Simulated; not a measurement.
**Tb: density, localisation and related maps**

The calculation's input:

```
crystal:
  lattice:
    - [0.0, 2.5199650902, 2.5199650902]
    - [2.5199650902, 0.0, 2.5199650902]
    - [2.5199650902, 2.5199650902, 0.0]
  atoms:
    - { symbol: Tb, position: [0.0, 0.0, 0.0], spin: 6.0 }
hamiltonian:
  xc: pbe
  pseudopotentials: { kind: paw }
magnetization:
  spin_polarized: true
kpoints:
  mp_grid: { grid: [9, 9, 9] }
scf:
  occupations: { method: fermi_dirac, width: 0.05 }
output:
  forces: true
  stress: true
  eigenvalues: true
  write_density: true
  write_potential: true
  elf: true
  volumetric_format: npy
```

Run with:

```sh
dft run input.yaml --threads 1 --pin off --max-ram 2560MiB --backend cpu --events-out ev --progress --plain --runs-dir out
```

Below, planes, directions and counts refer to the conventional cell (a = 5.04 Å, b = 5.04 Å, c = 5.04 Å, α = 90.00°, β = 90.00°, γ = 90.00°).

Space group Fm-3m; a cell that goes back to a database of computed crystals (as listed there, or changed since), not necessarily the ambient phase; the SCF solution may not be the lowest one; no Hubbard U on the f states and no spin–orbit coupling; the program warned that an open shell was started evenly filled; spin-polarised.

Level of theory: Kohn-Sham DFT of a periodic cell, PBE, built-in PAW.

The density is the valence pseudo-density of a PAW calculation; it isn't the true density close to the nuclei.

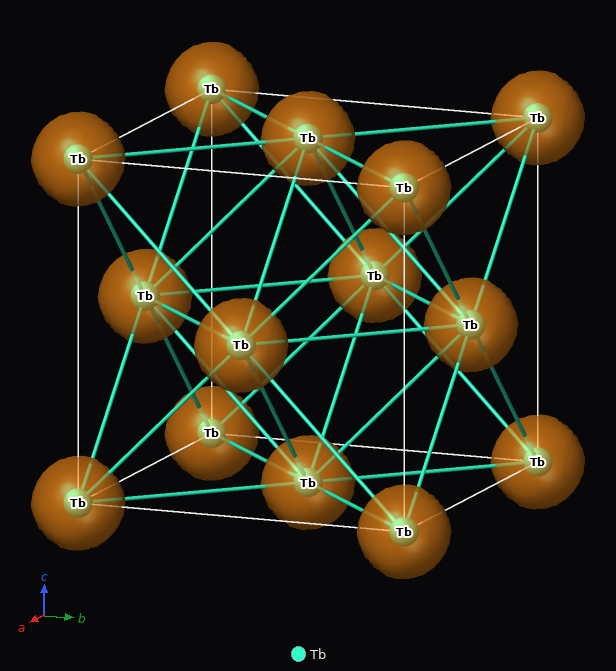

Figure 1. Isosurface of the magnetisation density (up minus down) at +1 e/Å³ (orange), seen slightly off an axis. Sticks mark near contacts.

Question: Where is the spin, and how is it ordered?

Answer: The largest spin moments sit on Tb: +5.9 μB (×4) in one cell of 4 atoms: parallel main moments, as they must be, since the calculation's own cell holds one magnetic site. The cell of the calculation (1 atoms) carries 5.9 μB of net spin moment.

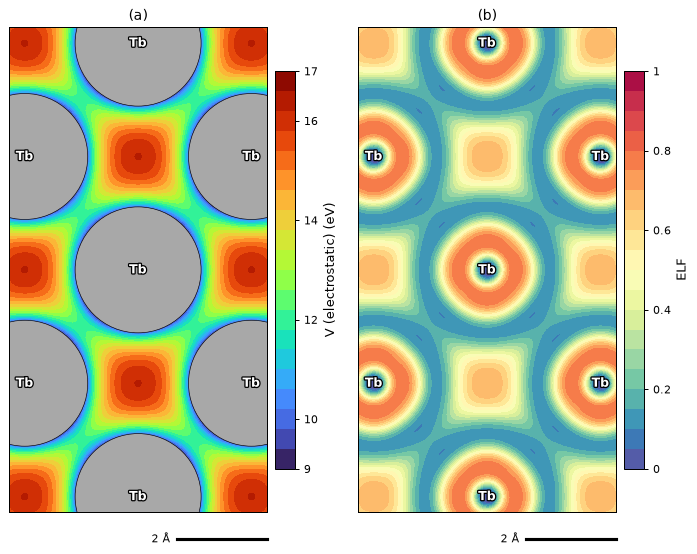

Figure 2. (a) electrostatic potential (local pseudopotential plus Hartree) felt by an electron; (b) ELF on the (010) plane of the conventional cell. Grey discs cover the atomic cores in the potential map.

Question: What do the fields say about this system?

Answer:
- The section cuts through Tb sites.
- Tb–Tb (3.56 Å): the ELF is about 0.15 at the midpoint: no shared electron pair shows on this line.
- The features right at Tb lie inside the PAW spheres, where the map follows smoothed inner orbitals and isn't to be read closely.
- Outside the cores the potential energy rises away from the atoms and is highest about 2.5 Å from the nearest atoms; its zero is arbitrary.

Timing: a run of the PBE single point behind this took 11 s of wall time on one thread of Intel Xeon at 2.3 GHz, with a peak memory of 0.33 GiB. The host was shared, so the time is rough. The program was a development build.
